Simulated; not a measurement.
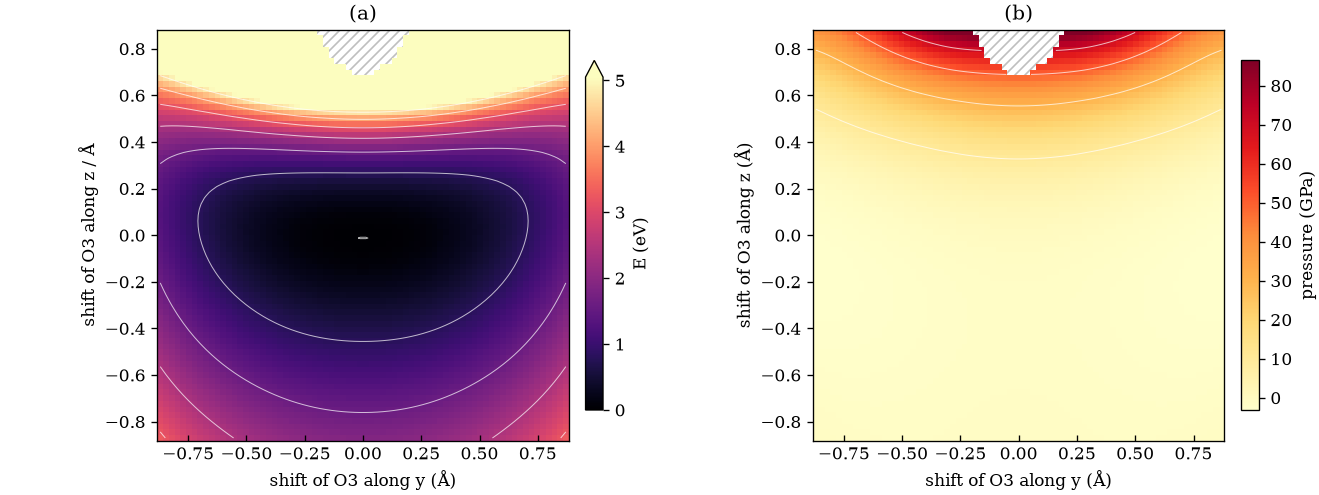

SnO2 (I4_1/amd, No. 141; 6 atoms in the cell). One atom moved over a plane, all else fixed (x along [1 0 0], y along [0 1 0], z along [0 0 1] of the conventional cell). First axis: shift of O3 along y. Second axis: shift of O3 along z. Nothing is relaxed (all other atoms fixed). The grid has 7 × 7 points; 27 points were computed and 21 follow by symmetry. At 1 point there is no value (left out of the scan, as a rule where atoms come close). Energies are in eV per cell, from the lowest grid point. The band gap closes in part of the range. Method: DFT PBEsol, scalar-relativistic, plane waves, PAW. Settings: cutoff 420 eV, k-mesh 10×10×10, gaussian smearing 0.05 eV, no spin polarisation.

Panel (a) is the energy and panel (b) the computed pressure on the same grid.

Drawn: a smooth colour map with a few white contour lines, one colour for all values above the top of the scale, hatched blanks where no value was computed. Between grid points the surface is interpolated.

Q: How does the pressure vary over the map, and what is it at the lowest grid point?

A: Leaving out the highest fifth of the energies, it runs from −3 GPa at shift of O3 along y = −0.87 Å, shift of O3 along z = −0.29 Å to 22 GPa at shift of O3 along y = −0.58 Å, shift of O3 along z = 0.58 Å. At the lowest grid point, shift of O3 along y = 0.00 Å, shift of O3 along z = 0.00 Å, it is 0 GPa.

PAW datasets: the set soft_1.

Cost: the run behind this (6 atoms in its input) took 37 min of wall time on 2 threads of Arm Neoverse N1. The command was `dft run input.yaml --threads 2 --pin off --max-ram 4096MiB --backend cpu --events-out ev --progress --plain --runs-dir out`. The host was shared, and the program was a development build.
